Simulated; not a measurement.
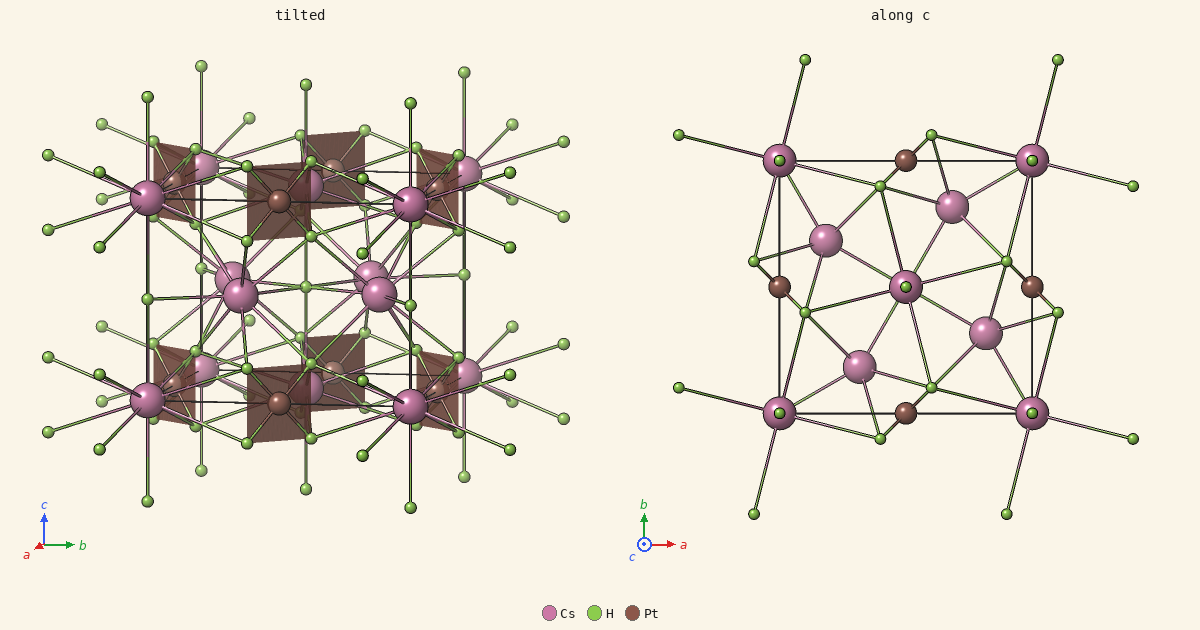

An orthographic polyhedral view of the structure, slightly off an axis and along the c axis. The edges of the conventional unit cell are marked. Some atoms of the next cells are drawn as well.

Unit-cell dimensions: a = 8.289 Å, b = 8.289 Å, c = 6.289 Å, α = 90.00°, β = 90.00°, γ = 90.00°.

Treated as bonds: Cs–H up to 3.68 Å, H–Pt up to 2.09 Å (cut-off distances).

The composition is Cs₃H₅Pt.

Question: Name the space group.

Answer: P4/mbm (No. 127), with Cs on 2a, Cs on 4h, H on 2b, H on 8k and Pt on 2d.

Question: To which atoms is each Pt bonded?

Answer: Four H in a square planar arrangement at about 1.7 Å.

Question: Describe the connectivity.

Answer: The bonds build a three-dimensional framework.

Question: What are the polyhedra, and do they share corners, edges or faces?

Answer: The polyhedra are PtH4 squares; they share no atoms with one another.

Starting structure: a structure listed in the Materials Project. Atoms and cell were optimised with the program, DFT PBE, scalar-relativistic, plane waves, PAW.

The PBE cell relaxation behind this (18 atoms in its input) needed 5.3 min of wall time on one thread of Arm Neoverse V1, with a peak memory of 0.92 GiB. The host was shared, so the time is rough. The program was a development build.
